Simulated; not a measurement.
# MgO: geometry relaxation (part 3 of 3)

The same run, continued: MgO (slab, 24 atoms in the cell); DFT PBE, scalar-relativistic, plane waves, PAW, no spin polarisation; cutoff 420 eV, 3×3×1 k-mesh, Gaussian smearing of 0.05 eV. The structure derives from an entry of the Crystallography Open Database. The input holds or restrains some coordinates. It belongs to a series of runs on one base structure; here: clean slab, lower planes held.

Geometry of the input (Å; fractional positions):
```
6.0158  0.0000  0.0000
-3.0079  5.2099  0.0000
0.0000  0.0000  22.1399
O  0.1667  0.3333  0.3613
O  0.1667  0.8333  0.3613
O  0.6667  0.3333  0.3613
O  0.6667  0.8333  0.3613
Mg 0.3333  0.1667  0.4168
Mg 0.3333  0.6667  0.4168
Mg 0.8333  0.1667  0.4168
Mg 0.8333  0.6667  0.4168
O  0.5000  0.5000  0.4723
O  0.5000  0.0000  0.4723
O  -0.0000  0.5000  0.4723
O  0.0000  0.0000  0.4723
Mg 0.6667  0.3333  0.5277
Mg 0.6667  0.8333  0.5277
Mg 0.1667  0.3333  0.5277
Mg 0.1667  0.8333  0.5277
O  0.8333  0.6667  0.5832
O  0.8333  0.1667  0.5832
O  0.3333  0.6667  0.5832
O  0.3333  0.1667  0.5832
Mg -0.0000  0.5000  0.6387
Mg 0.0000  0.0000  0.6387
Mg 0.5000  0.5000  0.6387
Mg 0.5000  0.0000  0.6387
```

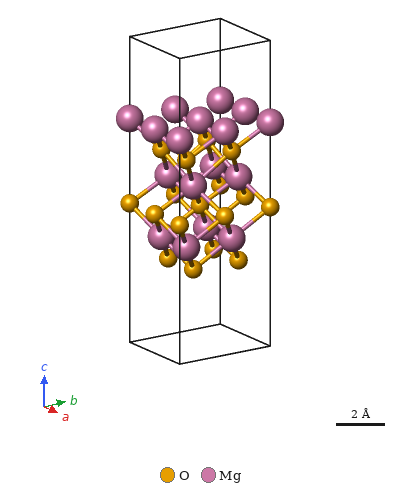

Figure 1. The geometry at step 4 of the log (ball-and-stick view of the cell of the calculation, with the vacuum cut short, seen slightly off an axis).

### Output, continued
```
  k-point 1: bands = ["-77.5509", "-77.5485", "-77.5473", "-77.5473", "-76.5854", "-76.5829", "-76.5816", "-76.5816", "-74.6755", "-74.6730", "-74.6718", "-74.6718", "-44.3350", "-44.3350", "-44.3287", "-44.3077", "-44.3077", "-44.3034", "-44.2992", "-44.2978", "-44.2961", "-44.2939", "-44.2939", "-44.2916", "-43.3648", "-43.3648", "-43.3583", "-43.3547", "-43.3489", "-43.3464", "-43.3464", "-43.3357", "-43.3357", "-43.3296", "-43.3251", "-43.3186", "-41.4585", "-41.4585", "-41.4518", "-41.4313", "-41.4295", "-41.4295", "-41.4257", "-41.4234", "-41.4229", "-41.4229", "-41.4188", "-41.4124", "-21.0917", "-20.6760", "-20.4580", "-20.4580", "-20.0314", "-19.6840", "-19.4963", "-19.4963", "-17.0284", "-16.7483", "-16.5990", "-16.5990", "-8.1711", "-8.1711", "-7.9462", "-7.8856", "-7.4453", "-7.4275", "-7.4275", "-6.4698", "-6.4642", "-6.4642", "-6.4568", "-6.1763", "-6.1763", "-5.5347", "-5.5203", "-5.3348", "-5.3348", "-5.3092", "-5.2097", "-5.2097", "-5.1971", "-5.1007", "-4.5864", "-4.2693", "-3.1504", "-3.1504", "-2.9333", "-2.7995", "-1.9582", "-1.9438", "-1.9438", "-1.7994", "-1.7737", "-1.6714", "-1.6714", "-1.4674", "-1.4239", "-1.1785", "-0.1333", "-0.1333", "2.0617", "2.8198", "2.8198", "3.3199", "3.3202", "4.2031", "4.3690", "5.1162", "5.1785", "5.2065", "5.2065", "5.5327", "5.5327", "5.7987", "6.3599", "6.4408", "6.4408", "6.7520", "6.8284", "6.8284"]
  k-point 2: bands = ["-77.5491", "-77.5491", "-77.5491", "-77.5467", "-76.5835", "-76.5835", "-76.5835", "-76.5810", "-74.6737", "-74.6737", "-74.6737", "-74.6712", "-44.3278", "-44.3232", "-44.3196", "-44.3196", "-44.3196", "-44.2988", "-44.2988", "-44.2988", "-44.2971", "-44.2971", "-44.2971", "-44.2929", "-43.3560", "-43.3531", "-43.3511", "-43.3511", "-43.3511", "-43.3476", "-43.3476", "-43.3476", "-43.3450", "-43.3262", "-43.3262", "-43.3262", "-41.4484", "-41.4482", "-41.4420", "-41.4420", "-41.4420", "-41.4272", "-41.4272", "-41.4272", "-41.4216", "-41.4199", "-41.4199", "-41.4199", "-20.7855", "-20.7855", "-20.7855", "-20.3505", "-19.7748", "-19.7748", "-19.7748", "-19.3989", "-16.8209", "-16.8209", "-16.8209", "-16.5219", "-7.6506", "-7.5123", "-7.5093", "-7.5093", "-7.5093", "-7.3471", "-7.3471", "-7.3471", "-7.0712", "-6.4159", "-6.2612", "-6.2612", "-6.2612", "-5.8681", "-5.6289", "-5.6289", "-5.6289", "-5.2678", "-5.2678", "-5.2678", "-5.1943", "-4.7607", "-4.7607", "-4.7607", "-2.8329", "-2.7094", "-2.5515", "-2.5515", "-2.5515", "-1.8999", "-1.8999", "-1.8999", "-1.8073", "-1.8073", "-1.8073", "-1.6023", "-1.5231", "-1.5231", "-1.5231", "1.3767", "2.9856", "3.1673", "3.3660", "3.3660", "3.3660", "4.2947", "4.2947", "4.2947", "5.1929", "5.1929", "5.1929", "6.2214", "6.2214", "6.2214", "6.3509", "6.5036", "6.5036", "6.5036", "6.7752", "7.1321"]
--- Relaxed structure (5 steps of the walk, 5 accepted, 0 SCFs on fresh bases) ---
  F+E_penalty+E_count = -29908.08459986 eV   max|allowed force component| = 2.039e-3 eV/Å
  atoms:
    - { symbol: O, position: [0.16666666666666666, 0.33333333333333337, 0.36133861859999994] }
    - { symbol: O, position: [0.16666666666666663, 0.8333333333333331, 0.36133861859999994] }
    - { symbol: O, position: [0.6666666666666666, 0.3333333333333333, 0.36133861859999994] }
    - { symbol: O, position: [0.6666666666666666, 0.8333333333333333, 0.36133861859999994] }
    - { symbol: Mg, position: [0.3333333333333334, 0.16666666666666663, 0.41680317119999993] }
    - { symbol: Mg, position: [0.3333333333333334, 0.6666666666666665, 0.41680317119999993] }
    - { symbol: Mg, position: [0.8333333333333334, 0.1666666666666666, 0.41680317119999993] }
    - { symbol: Mg, position: [0.8333333333333334, 0.6666666666666665, 0.41680317119999993] }
    - { symbol: O, position: [0.5, 0.5, 0.4722677236999999] }
    - { symbol: O, position: [0.5, -4.0389678347315804e-28, 0.4722677236999999] }
    - { symbol: O, position: [0.0, 0.49999999999999994, 0.4722677236999999] }
    - { symbol: O, position: [0.0, 0.0, 0.4722677236999999] }
    - { symbol: Mg, position: [0.6666666666666666, 0.3333333333333333, 0.5227382513185109] }
    - { symbol: Mg, position: [0.6666666666666666, 0.8333333333333333, 0.5227382513185109] }
    - { symbol: Mg, position: [0.16666666666666666, 0.33333333333333337, 0.5227382513185109] }
    - { symbol: Mg, position: [0.16666666666666663, 0.8333333333333331, 0.5227382513185109] }
    - { symbol: O, position: [0.8333333333333334, 0.6666666666666665, 0.5849273292209872] }
    - { symbol: O, position: [0.8333333333333334, 0.1666666666666666, 0.5849273292209872] }
    - { symbol: O, position: [0.3333333333333334, 0.6666666666666665, 0.5849273292209872] }
    - { symbol: O, position: [0.3333333333333334, 0.16666666666666663, 0.5849273292209872] }
    - { symbol: Mg, position: [0.0, 0.49999999999999994, 0.6358572823323458] }
    - { symbol: Mg, position: [-6.61487772511872e-19, 2.430914856371729e-31, 0.6358572823323458] }
    - { symbol: Mg, position: [0.5, 0.5, 0.6358572823323458] }
    - { symbol: Mg, position: [0.5, -4.0389678347315804e-28, 0.6358572823323458] }
```

### Trajectory as extended XYZ (Å, eV, eV/Å), 4 of the 5 frames kept, from step=1 to step=5
```
24
Lattice="6.0158 0.0000 0.0000 -3.0079 5.2099 0.0000 0.0000 0.0000 22.1399" Properties=species:S:1:pos:R:3:forces:R:3 step=1 energy=-29907.67786
O     0.0000    1.7366    8.0000    0.0000   0.0000   1.1084
O    -1.5040    4.3416    8.0000    0.0000   0.0000   1.1084
O     3.0079    1.7366    8.0000    0.0000   0.0000   1.1084
O     1.5040    4.3416    8.0000    0.0000   0.0000   1.1084
Mg    1.5040    0.8683    9.2280    0.0000   0.0000  -1.8430
Mg    0.0000    3.4733    9.2280    0.0000   0.0000  -1.8430
Mg    4.5119    0.8683    9.2280    0.0000   0.0000  -1.8430
Mg    3.0079    3.4733    9.2280    0.0000   0.0000  -1.8430
O     1.5040    2.6049   10.4560    0.0000   0.0000   1.4320
O     3.0079    0.0000   10.4560    0.0000   0.0000   1.4320
O    -1.5040    2.6049   10.4560    0.0000   0.0000   1.4320
O     0.0000    0.0000   10.4560    0.0000   0.0000   1.4320
Mg    3.0079    1.7366   11.6839    0.0000   0.0000  -1.4018
Mg    1.5040    4.3416   11.6839    0.0000   0.0000  -1.4018
Mg    0.0000    1.7366   11.6839    0.0000   0.0000  -1.4018
Mg   -1.5040    4.3416   11.6839    0.0000   0.0000  -1.4018
O     3.0079    3.4733   12.9119    0.0000   0.0000   0.9227
O     4.5119    0.8683   12.9119    0.0000   0.0000   0.9227
O     0.0000    3.4733   12.9119    0.0000   0.0000   0.9227
O     1.5040    0.8683   12.9119    0.0000   0.0000   0.9227
Mg   -1.5040    2.6049   14.1399    0.0000   0.0000  -0.2181
Mg    0.0000    0.0000   14.1399    0.0000   0.0000  -0.2181
Mg    1.5040    2.6049   14.1399    0.0000   0.0000  -0.2181
Mg    3.0079    0.0000   14.1399    0.0000   0.0000  -0.2181
24
Lattice="6.0158 0.0000 0.0000 -3.0079 5.2099 0.0000 0.0000 0.0000 22.1399" Properties=species:S:1:pos:R:3:forces:R:3 step=2 energy=-29907.89394
O     0.0000    1.7366    8.0000    0.0000   0.0000   1.2028
O    -1.5040    4.3416    8.0000    0.0000   0.0000   1.2028
O     3.0079    1.7366    8.0000    0.0000   0.0000   1.2028
O     1.5040    4.3416    8.0000    0.0000   0.0000   1.2028
Mg    1.5040    0.8683    9.2280    0.0000   0.0000  -2.1523
Mg    0.0000    3.4733    9.2280    0.0000   0.0000  -2.1523
Mg    4.5119    0.8683    9.2280    0.0000   0.0000  -2.1523
Mg    3.0079    3.4733    9.2280    0.0000   0.0000  -2.1523
O     1.5040    2.6049   10.4560    0.0000   0.0000   1.3341
O     3.0079    0.0000   10.4560    0.0000   0.0000   1.3341
O    -1.5040    2.6049   10.4560    0.0000   0.0000   1.3341
O     0.0000    0.0000   10.4560    0.0000   0.0000   1.3341
Mg    3.0079    1.7366   11.6399    0.0000   0.0000  -0.8139
Mg    1.5040    4.3416   11.6399    0.0000   0.0000  -0.8139
Mg    0.0000    1.7366   11.6399    0.0000   0.0000  -0.8139
Mg   -1.5040    4.3416   11.6399    0.0000   0.0000  -0.8139
O     3.0079    3.4733   12.9136    0.0000   0.0000   0.7346
O     4.5119    0.8683   12.9136    0.0000   0.0000   0.7346
O     0.0000    3.4733   12.9136    0.0000   0.0000   0.7346
O     1.5040    0.8683   12.9136    0.0000   0.0000   0.7346
Mg   -1.5040    2.6049   14.1253    0.0000   0.0000  -0.3041
Mg    0.0000    0.0000   14.1253    0.0000   0.0000  -0.3041
Mg    1.5040    2.6049   14.1253    0.0000   0.0000  -0.3041
Mg    3.0079    0.0000   14.1253    0.0000   0.0000  -0.3041
24
Lattice="6.0158 0.0000 0.0000 -3.0079 5.2099 0.0000 0.0000 0.0000 22.1399" Properties=species:S:1:pos:R:3:forces:R:3 step=4 energy=-29908.08335
O     0.0000    1.7366    8.0000    0.0000   0.0000   1.4875
O    -1.5040    4.3416    8.0000    0.0000   0.0000   1.4875
O     3.0079    1.7366    8.0000    0.0000   0.0000   1.4875
O     1.5040    4.3416    8.0000    0.0000   0.0000   1.4875
Mg    1.5040    0.8683    9.2280    0.0000   0.0000  -2.8625
Mg    0.0000    3.4733    9.2280    0.0000   0.0000  -2.8625
Mg    4.5119    0.8683    9.2280    0.0000   0.0000  -2.8625
Mg    3.0079    3.4733    9.2280    0.0000   0.0000  -2.8625
O     1.5040    2.6049   10.4560    0.0000   0.0000   1.4000
O     3.0079    0.0000   10.4560    0.0000   0.0000   1.4000
O    -1.5040    2.6049   10.4560    0.0000   0.0000   1.4000
O     0.0000    0.0000   10.4560    0.0000   0.0000   1.4000
Mg    3.0079    1.7366   11.5750    0.0000   0.0000   0.0395
Mg    1.5040    4.3416   11.5750    0.0000   0.0000   0.0395
Mg    0.0000    1.7366   11.5750    0.0000   0.0000   0.0395
Mg   -1.5040    4.3416   11.5750    0.0000   0.0000   0.0395
O     3.0079    3.4733   12.9595    0.0000   0.0000  -0.0196
O     4.5119    0.8683   12.9595    0.0000   0.0000  -0.0196
O     0.0000    3.4733   12.9595    0.0000   0.0000  -0.0196
O     1.5040    0.8683   12.9595    0.0000   0.0000  -0.0196
Mg   -1.5040    2.6049   14.0892    0.0000   0.0000  -0.0450
Mg    0.0000    0.0000   14.0892    0.0000   0.0000  -0.0450
Mg    1.5040    2.6049   14.0892    0.0000   0.0000  -0.0450
Mg    3.0079    0.0000   14.0892    0.0000   0.0000  -0.0450
24
Lattice="6.0158 0.0000 0.0000 -3.0079 5.2099 0.0000 0.0000 0.0000 22.1399" Properties=species:S:1:pos:R:3:forces:R:3 step=5 energy=-29908.08460
O     0.0000    1.7366    8.0000    0.0000   0.0000   1.4850
O    -1.5040    4.3416    8.0000    0.0000   0.0000   1.4850
O     3.0079    1.7366    8.0000    0.0000   0.0000   1.4850
O     1.5040    4.3416    8.0000    0.0000   0.0000   1.4850
Mg    1.5040    0.8683    9.2280    0.0000   0.0000  -2.8614
Mg    0.0000    3.4733    9.2280    0.0000   0.0000  -2.8614
Mg    4.5119    0.8683    9.2280    0.0000   0.0000  -2.8614
Mg    3.0079    3.4733    9.2280    0.0000   0.0000  -2.8614
O     1.5040    2.6049   10.4560    0.0000   0.0000   1.3769
O     3.0079    0.0000   10.4560    0.0000   0.0000   1.3769
O    -1.5040    2.6049   10.4560    0.0000   0.0000   1.3769
O     0.0000    0.0000   10.4560    0.0000   0.0000   1.3769
Mg    3.0079    1.7366   11.5734    0.0000   0.0000  -0.0016
Mg    1.5040    4.3416   11.5734    0.0000   0.0000  -0.0016
Mg    0.0000    1.7366   11.5734    0.0000   0.0000  -0.0016
Mg   -1.5040    4.3416   11.5734    0.0000   0.0000  -0.0016
O     3.0079    3.4733   12.9502    0.0000   0.0000   0.0020
O     4.5119    0.8683   12.9502    0.0000   0.0000   0.0020
O     0.0000    3.4733   12.9502    0.0000   0.0000   0.0020
O     1.5040    0.8683   12.9502    0.0000   0.0000   0.0020
Mg   -1.5040    2.6049   14.0778    0.0000   0.0000  -0.0008
Mg    0.0000    0.0000   14.0778    0.0000   0.0000  -0.0008
Mg    1.5040    2.6049   14.0778    0.0000   0.0000  -0.0008
Mg    3.0079    0.0000   14.0778    0.0000   0.0000  -0.0008
```

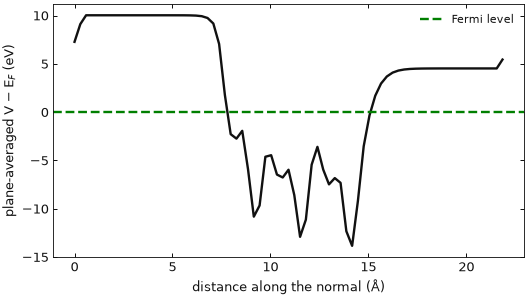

Figure 2. Plane average of the electrostatic potential energy of an electron across the cell, from the Fermi level. The vacuum level lies 4.53 eV above the Fermi level on the upper side and 10.03 eV on the lower.

### Summary

```csv
quantity,value
outcome,converged under the restraints of the input
electrons treated,192
free energy,−29908.0846 eV
"work function, top face",4.53 eV
"work function, bottom face",10.03 eV
Fermi energy,−1.486 eV
gap on the k-point mesh,none (metallic)
final volume,693.90 Å³
work function (upper face),4.53 eV
"largest force (length of the vector) at the end, held atoms and coordinates included",2.861 eV/Å
wall time,46 s (CPU time 3 min)
peak memory,1.3 GiB
```

Hardware: 4 threads of Arm Neoverse V1. The host was shared, and the program was a development build.
